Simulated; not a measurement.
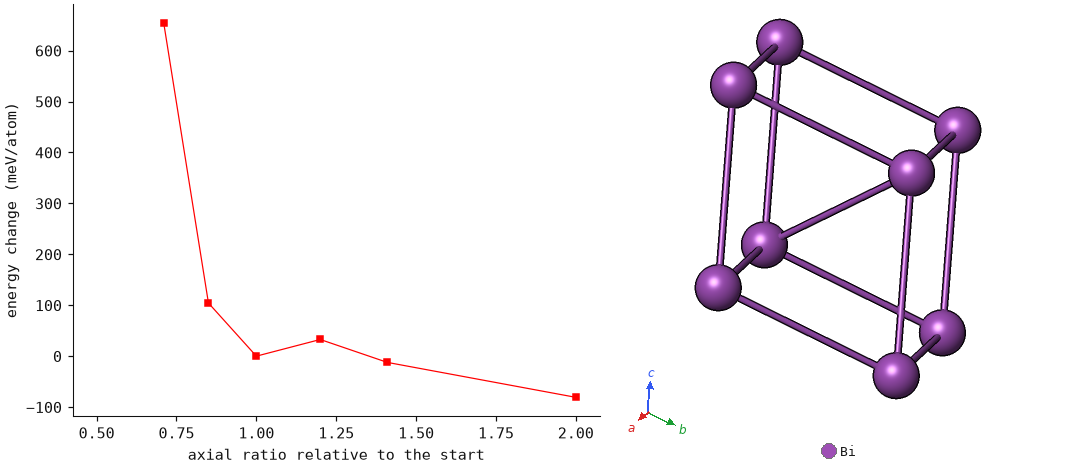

The plot gives the computed energy change against relative axial ratio for Bi, space group Im-3m (No. 229). The cell is drawn beside the plot.

The given structure:
```xyz
1
Lattice="-1.9814 1.9814 1.9814 1.9814 -1.9814 1.9814 1.9814 1.9814 -1.9814" Properties=species:S:1:pos:R:3 pbc="T T T"
Bi    0.0000    0.0000    0.0000
```

Computed with an electronic-structure code: deformation of a crystal at fixed volume, lengths along the axis scaled against those across it, fractional coordinates fixed, by plane-wave density functional theory with PAW datasets, free energies less that of the undisturbed cell; scalar-relativistic. Level: LDA, no spin polarisation.

wave cutoff 420 eV; k mesh 18×18×18; occupations Gaussian; smearing width 0.15 eV; k shift (0, 0, 0) (mesh steps); start as given; path trigonal; axis direction (0.5774, 0.5774, 0.5774) (Cartesian unit vector).

The points at relative axial ratio 0.50 and 0.60 are left out of the plot. What values does the calculation give there?

```csv
axial ratio relative to the start,energy change (meV/atom)
0.50,5279
0.60,1885
```

Note: reference crystal is not relaxed.

Timing: 8 of the runs behind this (LDA single point) needed 1.5 to 5.3 s of wall time each (median 4.4 s), on one thread (processor not recorded). The program was a development build.
